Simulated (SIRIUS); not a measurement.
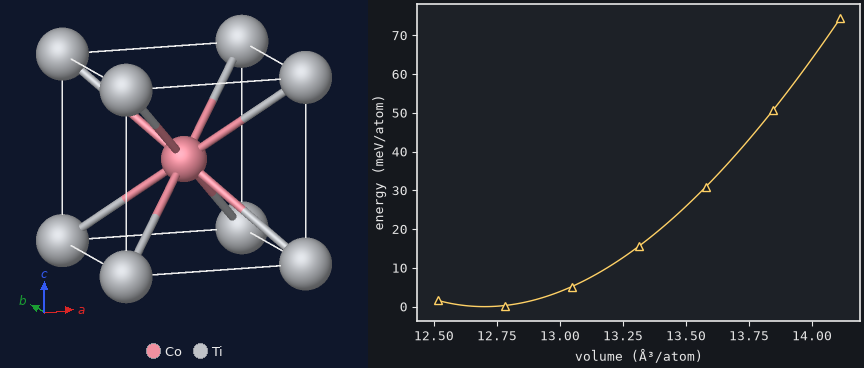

The figure shows the energy against volume for TiCo, space group Pm-3m (No. 221). The conventional cell is drawn beside the plot.

Cell as given: a = 2.986 Å, b = 2.986 Å, c = 2.986 Å, α = 90.00°, β = 90.00°, γ = 90.00°; 2 atoms.

Computed with SIRIUS 7.12.0: all-electron LAPW DFT, collinear spins; energies at scaled volumes of the given cell, shape and fractions fixed, counted from the fit's minimum, third-order Birch-Murnaghan fit. Level: WC, collinear spin.

- k mesh: 9×9×9
- occupations: Fermi–Dirac
- smearing width: 0.05 eV
- potentials: all electron FP LAPW
- program settings: basis apw+lo standard, gk cutoff 3.74 1/bohr, pw cutoff 20 1/bohr

The numbers behind the figure:

```json
{"volume (Å³/atom)": "12.51", "energy (meV/atom)": "1.61"}
{"volume (Å³/atom)": "12.78", "energy (meV/atom)": "0.29"}
{"volume (Å³/atom)": "13.05", "energy (meV/atom)": "5.15"}
{"volume (Å³/atom)": "13.31", "energy (meV/atom)": "15.68"}
{"volume (Å³/atom)": "13.58", "energy (meV/atom)": "30.91"}
{"volume (Å³/atom)": "13.85", "energy (meV/atom)": "50.80"}
{"volume (Å³/atom)": "14.11", "energy (meV/atom)": "74.43"}
```

A run of the WC equation of state behind this (2 atoms in its input) took 11 min on one thread of Arm Neoverse V2. The host was shared with other jobs.
